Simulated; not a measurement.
## Hf3O5: one change and its effect

System: Hf3O5 (defect cell, 24 atoms in the cell, total charge −1).
Method of run 1: DFT PBEsol, scalar-relativistic, plane waves, PAW, spin-polarised.

The structure derives from a Materials Project entry. Text and figures count atoms from 1; the logs count them from 0 in places.

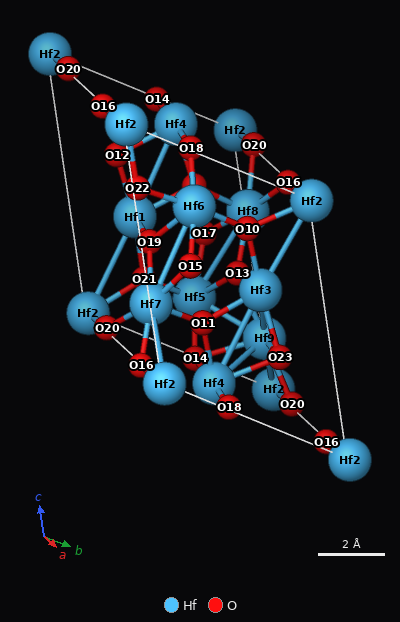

The structure as given in the input (ball-and-stick view of the cell of the calculation, seen slightly off an axis; atoms are numbered from 1 in the order of the input). An atom can appear more than once, as a periodic image.

### Input, run 1
```yaml
crystal:
  lattice:
    - [-4.8301248088, -4.8301248088, 0.0]
    - [-4.8301248088, 4.8301248088, 0.0]
    - [4.8301248088, 0.0, -6.4194329124]
  atoms:
    - { symbol: Hf, position: [0.2440271539, 0.2744188376, 0.5139203095], spin: 0.25 }
    - { symbol: Hf, position: [-0.0084623938, 0.0197903764, -0.0026991189], spin: 0.25 }
    - { symbol: Hf, position: [0.7305561188, 0.7496514421, 0.5021249868] }
    - { symbol: Hf, position: [0.4791438751, 0.4985665266, -2.991e-07] }
    - { symbol: Hf, position: [0.0406853946, 0.6255552355, 0.2503057686], spin: 0.25 }
    - { symbol: Hf, position: [0.8677356096, 0.3872493266, 0.7556250936] }
    - { symbol: Hf, position: [0.6680090784, 0.1324529258, 0.2509345797] }
    - { symbol: Hf, position: [0.363406369, 0.8822199453, 0.7461447364] }
    - { symbol: Hf, position: [0.3510693704, 0.8747555188, 0.2497699441], spin: 0.25 }
    - { symbol: O, position: [0.8420042387, 0.6832603081, 0.7502505994] }
    - { symbol: O, position: [0.6183035768, 0.4307442602, 0.2511101206] }
    - { symbol: O, position: [0.3427432935, 0.1839649056, 0.7521350749] }
    - { symbol: O, position: [0.4098059426, 0.7517280427, 0.4803759212] }
    - { symbol: O, position: [0.1799523272, 0.5225210528, 0.0216781852] }
    - { symbol: O, position: [0.9550432719, 0.2816886631, 0.5185093479] }
    - { symbol: O, position: [0.6877643117, 0.014090803, -0.016444277] }
    - { symbol: O, position: [0.0450230636, 0.732768559, 0.5294100607] }
    - { symbol: O, position: [0.7663274513, 0.4542456678, -0.027452376] }
    - { symbol: O, position: [0.5447363999, 0.2219148735, 0.4825956587] }
    - { symbol: O, position: [0.3131789531, -0.009568315, 0.0193494545] }
    - { symbol: O, position: [0.1078714987, 0.324763683, 0.251189624] }
    - { symbol: O, position: [0.8804134216, 0.071614449, 0.7376270041] }
    - { symbol: O, position: [0.6903202884, 0.8168234362, 0.2510530657] }
    - { symbol: O, position: [0.3933863159, 0.5847094878, 0.7643544631] }
  host:
    lattice:
      - [4.8301248088, 0.0, 0.0]
      - [0.0, 4.8301248088, 0.0]
      - [0.0, 0.0, 3.2097164562]
    atoms:
      - { symbol: Hf, position: [0.0, 0.0, 0.0] }
      - { symbol: Hf, position: [0.5, 0.5, 0.5] }
      - { symbol: O, position: [0.1949699035, 0.8050300965, 0.5] }
      - { symbol: O, position: [0.3050300965, 0.3050300965, 0.0] }
      - { symbol: O, position: [0.6949699035, 0.6949699035, 0.0] }
      - { symbol: O, position: [0.8050300965, 0.1949699035, 0.5] }
total_charge: -1
basis:
  ecutwfc: 420
  xc_grid: 2
kpoints:
  mp_grid: { grid: [2, 2, 2], shift: [0.0, 0.0, 0.0] }
hamiltonian:
  xc: pbesol
scf:
  occupations: { method: gaussian, width: 0.01 }
output:
  forces: true
  stress: false
  eigenvalues: true
  populations: true
  charged_corrections:
    defect_position: [0.125, 0.9300301, 0.25]
    epsilon: [[27.3137, 0.0, 0.0], [0.0, 27.3137, 0.0], [0.0, 0.0, 31.239]]
  write_density: true
  write_potential: true
  elf: true
  volumetric_format: npy
magnetization:
  spin_polarized: true
relax:
  adjacent_minimum: "off"
  f_tol: 0.025
  max_steps: 45
```

Launched with:
```bash
dft run input.yaml --threads 4 --pin off --max-ram 10240MiB --backend cpu --events-out ev --progress --plain --runs-dir out
```

Hardware: 4 threads of AMD EPYC (Zen 3), 32 GiB of memory available, shared host.

### Output, shortened to warnings, some set-up lines, iterations and results (run 1)
```
Basis set: ecut = 420 eV, 5841 PW (Γ), exchange–correlation on 96×96×108 points (8 copies of the dense FFT grid, shifted against one another)
Symmetry: 1 space group operations
k-points: 8
Initial density: superposition of atomic densities (chi_scale 0.1, normalization cell, long waves kept (reshape's long-wave potential 0.28 eV rms))
[...]
SCF iter   1: F=—  HF=-148824.448651 eV  |F-HF|=—  |Δ(HF+E_count)|=         —  Δρ=5.33e-2 (↑5.25e-2 ↓5.33e-2)  dr2=6.42e1  dr2_m=1.51e-2  M=0.277 μB ∫|m|=0.447 μB  β_m=0.30  …
SCF iter   2: F=—  HF=-148821.437970 eV  |F-HF|=—  |Δ(HF+E_count)|=    3.01e0  Δρ=3.40e-2 (↑3.33e-2 ↓3.40e-2)  dr2=3.91e1  dr2_m=9.84e-3  M=0.483 μB ∫|m|=0.553 μB  β_m=0.56  …
SCF iter   3: F=—  HF=-148815.997175 eV  |F-HF|=—  |Δ(HF+E_count)|=    5.44e0  Δρ=1.43e-2 (↑1.43e-2 ↓1.40e-2)  dr2=1.23e1  dr2_m=2.51e-3  M=0.748 μB ∫|m|=0.767 μB  β_m=0.61  …
SCF iter   4: F=—  HF=-148812.496794 eV  |F-HF|=—  |Δ(HF+E_count)|=    3.50e0  Δρ=9.30e-3 (↑9.30e-3 ↓8.61e-3)  dr2=1.46e0  dr2_m=1.03e-2  M=0.749 μB ∫|m|=0.770 μB  β_m=0.63  …
SCF iter   5: F=—  HF=-148813.447721 eV  |F-HF|=—  |Δ(HF+E_count)|=   9.51e-1  Δρ=5.83e-3 (↑5.83e-3 ↓5.02e-3)  dr2=7.14e-1  dr2_m=7.20e-3  M=0.590 μB ∫|m|=0.611 μB  β_m=0.82  …
[... 143 lines ...]
SCF iter   5: F=—  HF=-148813.682508 eV  |F-HF|=—  |Δ(HF+E_count)|=   4.28e-7  Δρ=4.01e-6 (↑4.01e-6 ↓3.62e-6)  dr2=2.17e-7  dr2_m=1.72e-9  M=0.750 μB ∫|m|=0.806 μB  β_m=0.67  …
SCF iter   6: F=—  HF=-148813.682508 eV  |F-HF|=—  |Δ(HF+E_count)|=   9.10e-8  Δρ=1.91e-6 (↑1.91e-6 ↓1.71e-6)  dr2=6.88e-8  dr2_m=3.41e-10  M=0.750 μB ∫|m|=0.806 μB  β_m=0.74 …
SCF iter   7: F=-148813.682508 eV  HF=-148813.682508 eV  |F-HF|=4.92e-8  |Δ(HF+E_count)|=   5.25e-8  Δρ=1.37e-6 (↑1.37e-6 ↓1.26e-6)  dr2=5.76e-8  dr2_m=9.76e-11  M=0.750 μB …
SCF 12 converged in 7 iterations: F = -148813.682508 eV  dr2 = 5.76e-8
relax step  12: F+E_penalty+E_count = -148813.68250765 eV  Δ(F+E_penalty+E_count) = -1.085e-4 eV  max|allowed force component| = 2.062e-2 eV/Å  Δτ_max = 0.0028 Å  (7 SCF …
SCF converged after 7 iterations
Magnetization: 0.7500 μB (162.8750 up, 162.1250 down)
Absolute magnetization: 0.8149 μB (∫|ρ↑−ρ↓|, with the PAW one-centre terms)
Spin contamination: 0.0152 ħ² per cell (⟨S²⟩ above its minimum at these occupations)
Per-site moments (μB) at R_I (Å): [(0.03535183653490579, 0.8343890205706295), (0.0352555380585089, 0.8343856300047855), (0.0006476461246336688, 0.8512785568237599), (0.0005822869088493056, 0.8511337697256044), (0.02862547465005762, 0.8269711817858095), (0.010031644609658661, 0.8349735081944093), …
Free energy (F): -148813.682508 eV
Harris-Foulkes:  -148813.682508 eV  (|F-HF|=4.92e-8)
Internal energy: -148813.682508 eV  (E = F + TS)
E sigma→0 (E₀):  -148813.682508 eV
Fermi energy:    17.334345 eV
--- Per-component energies (eV) ---
  E_band       = -70.651011
  E_kinetic    = 6465.655554
  E_local      = -55842.137548  (includes V_loc(G=0)·N_el)
  E_nonlocal   = -10408.398234
  E_hartree    = 25646.088726
  E_xc         = -3785.881677
  E_vxc        = -3814.853146  (∫ρ·V_xc dr)
  E_paw        = -63557.137991  (= ΣΔE_a)
  E_vpaw       = 12236.864562  (= ΣTr[D̂ρ^β])
  E_aug_tail   = 0.037149  (compensation charges beyond the density's cutoff)
  E_ewald      = -47343.697628
  E_core_change = 11.789143  (= ΣΔE_core)
  E_smearing   = -0.000000  (= −TS)
  E_closure    = 0.000000  (closes the sum)
  E_deformation_potential = -23.278665  (in the stress; not in F)
  Σ components = -148813.682508   (vs F -148813.682508, Δ=0.00e0)
--- Forces (eV/Å), atoms counted from 1 ---
  atom   1  Hf     0.00445483    -0.01117928     0.00296307
  atom   2  Hf    -0.00130886    -0.00764758    -0.00601803
  atom   3  Hf    -0.00314274    -0.00166610    -0.00259237
  atom   4  Hf    -0.00151533    -0.00224615    -0.00253124
  atom   5  Hf    -0.00791825    -0.00191666    -0.00079636
  atom   6  Hf     0.00001115    -0.00045777    -0.00332696
[...]
```

For run 2 the input was changed thus:
```diff
-total_charge: -1
+total_charge: 1
```

What does this change do to the results?

The total energies belong to different systems, so their difference says nothing on which is more stable or more accurate. The gap on the mesh goes from 0.09 to 0.14 eV. The net moment of the cell goes from 0.75 to 1.00 μB. A charged cell is computed with a uniform neutralising background, so its energy and pressure depend on the cell and aren't those of a real crystal. The SCF takes 72 iterations over all geometry steps against 129. On the same kind of shared host run 2 took about 0.52 times as long.

### Output, shortened to warnings, some set-up lines, iterations and results (run 2)
```
Basis set: ecut = 420 eV, 5841 PW (Γ), exchange–correlation on 96×96×108 points (8 copies of the dense FFT grid, shifted against one another)
Symmetry: 1 space group operations
k-points: 8
Initial density: superposition of atomic densities (chi_scale 0.1, normalization cell, long waves kept (reshape's long-wave potential 0.28 eV rms))
[...]
SCF iter   1: F=—  HF=-148863.498631 eV  |F-HF|=—  |Δ(HF+E_count)|=         —  Δρ=6.02e-2 (↑5.95e-2 ↓6.02e-2)  dr2=7.24e1  dr2_m=1.74e-2  M=0.258 μB ∫|m|=0.438 μB  β_m=0.30  …
SCF iter   2: F=—  HF=-148854.355062 eV  |F-HF|=—  |Δ(HF+E_count)|=    9.14e0  Δρ=3.14e-2 (↑3.14e-2 ↓3.11e-2)  dr2=2.31e1  dr2_m=2.88e-2  M=0.707 μB ∫|m|=0.765 μB  β_m=0.44  …
SCF iter   3: F=—  HF=-148848.968821 eV  |F-HF|=—  |Δ(HF+E_count)|=    5.39e0  Δρ=1.38e-2 (↑1.38e-2 ↓1.32e-2)  dr2=3.97e0  dr2_m=1.45e-2  M=1.000 μB ∫|m|=1.042 μB  β_m=0.52  …
SCF iter   4: F=—  HF=-148847.903318 eV  |F-HF|=—  |Δ(HF+E_count)|=    1.07e0  Δρ=5.39e-3 (↑5.39e-3 ↓5.25e-3)  dr2=3.95e-1  dr2_m=1.77e-3  M=1.000 μB ∫|m|=1.088 μB  β_m=0.67  …
SCF iter   5: F=—  HF=-148848.074385 eV  |F-HF|=—  |Δ(HF+E_count)|=   1.71e-1  Δρ=2.59e-3 (↑2.55e-3 ↓2.59e-3)  dr2=9.86e-2  dr2_m=2.32e-4  M=1.000 μB ∫|m|=1.098 μB  β_m=0.65  …
[... 80 lines ...]
SCF iter   5: F=—  HF=-148848.266985 eV  |F-HF|=—  |Δ(HF+E_count)|=   1.87e-7  Δρ=3.11e-6 (↑3.11e-6 ↓3.05e-6)  dr2=1.38e-7  dr2_m=3.59e-10  M=1.000 μB ∫|m|=1.117 μB  β_m=0.84 …
SCF iter   6: F=—  HF=-148848.266986 eV  |F-HF|=—  |Δ(HF+E_count)|=   1.29e-7  Δρ=1.66e-6 (↑1.66e-6 ↓1.62e-6)  dr2=3.90e-8  dr2_m=9.66e-11  M=1.000 μB ∫|m|=1.117 μB  β_m=0.70 …
SCF iter   7: F=-148848.266986 eV  HF=-148848.266986 eV  |F-HF|=1.27e-8  |Δ(HF+E_count)|=   1.29e-8  Δρ=9.44e-7 (↑9.44e-7 ↓7.60e-7)  dr2=1.62e-8  dr2_m=1.23e-10  M=1.000 μB …
SCF 9 converged in 7 iterations: F = -148848.266986 eV  dr2 = 1.62e-8
relax step   9: F+E_penalty+E_count = -148848.26698558 eV  Δ(F+E_penalty+E_count) = -4.924e-4 eV  max|allowed force component| = 1.141e-2 eV/Å  Δτ_max = 0.0048 Å  (7 SCF …
SCF converged after 7 iterations
Magnetization: 1.0000 μB (162.0000 up, 161.0000 down)
Absolute magnetization: 1.1309 μB (∫|ρ↑−ρ↓|, with the PAW one-centre terms)
Spin contamination: 0.0082 ħ² per cell (⟨S²⟩ above its minimum at these occupations)
Per-site moments (μB) at R_I (Å): [(0.03196192304936395, 0.8342817921749707), (0.031950991067220415, 0.8342826885206353), (0.025265587093895724, 0.838959493374205), (0.02527234052837686, 0.8389655558264025), (0.00971029701042903, 0.8254307273684656), (0.002313463593798599, 0.8385671442427461), …
Free energy (F): -148848.266986 eV
Harris-Foulkes:  -148848.266986 eV  (|F-HF|=1.27e-8)
Internal energy: -148848.266986 eV  (E = F + TS)
E sigma→0 (E₀):  -148848.266986 eV
Fermi energy:    16.996610 eV
--- Per-component energies (eV) ---
  E_band       = -130.927528
  E_kinetic    = 6419.140998
  E_local      = -55833.699605  (includes V_loc(G=0)·N_el)
  E_nonlocal   = -10412.142011
  E_hartree    = 25615.948417
  E_xc         = -3763.495837
  E_vxc        = -3785.454936  (∫ρ·V_xc dr)
  E_paw        = -63550.393336  (= ΣΔE_a)
  E_vpaw       = 12249.295551  (= ΣTr[D̂ρ^β])
  E_aug_tail   = 0.037092  (compensation charges beyond the density's cutoff)
  E_ewald      = -47335.451847
  E_core_change = 11.789143  (= ΣΔE_core)
  E_smearing   = -0.000000  (= −TS)
  E_closure    = 0.000000  (closes the sum)
  E_deformation_potential = 23.278665  (in the stress; not in F)
  Σ components = -148848.266986   (vs F -148848.266986, Δ=0.00e0)
--- Forces (eV/Å), atoms counted from 1 ---
  atom   1  Hf     0.00156847    -0.00587932     0.00308863
  atom   2  Hf     0.00161330    -0.00729379    -0.00253654
  atom   3  Hf     0.01140758     0.00495393     0.00234405
  atom   4  Hf     0.00975773     0.00303447    -0.00135543
  atom   5  Hf     0.00423527     0.00342619    -0.00010149
  atom   6  Hf     0.00055390    -0.00046352     0.00212156
[...]
```

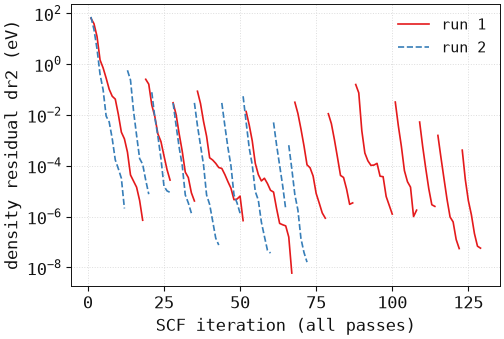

Convergence of the two runs: density residual dr2 against the SCF iteration. A break in a curve parts two SCF passes. Run 1 takes 129 iterations in all, and run 2 takes 72.

### The two runs side by side

| quantity | run 1 | run 2 |
| --- | --- | --- |
| outcome | converged | converged |
| free energy per atom (eV) | −6200.5701 | −6202.0111 |
| gap on the mesh (eV) | 0.09 | 0.14 |
| net moment of the cell (μB) | 0.75 | 1.00 |
| absolute moment of the cell (μB) | 0.81 | 1.13 |
| largest force (eV/Å) | 0.027 | 0.013 |
| SCF iterations | 129 | 72 |
| irreducible k-points | 8 | 8 |
| wall time (shared host) | 5.5 min | 2.8 min |

For both runs: The cell is charged and computed with a neutralising background, so its energy and pressure depend on the cell and aren't those of a real crystal. The mesh needn't hold the band edges, so the true gap of this method can differ. Spin–orbit coupling is left out, which matters for Hf. The k-point mesh may be coarse for a cell of this size, so the results may not be converged.
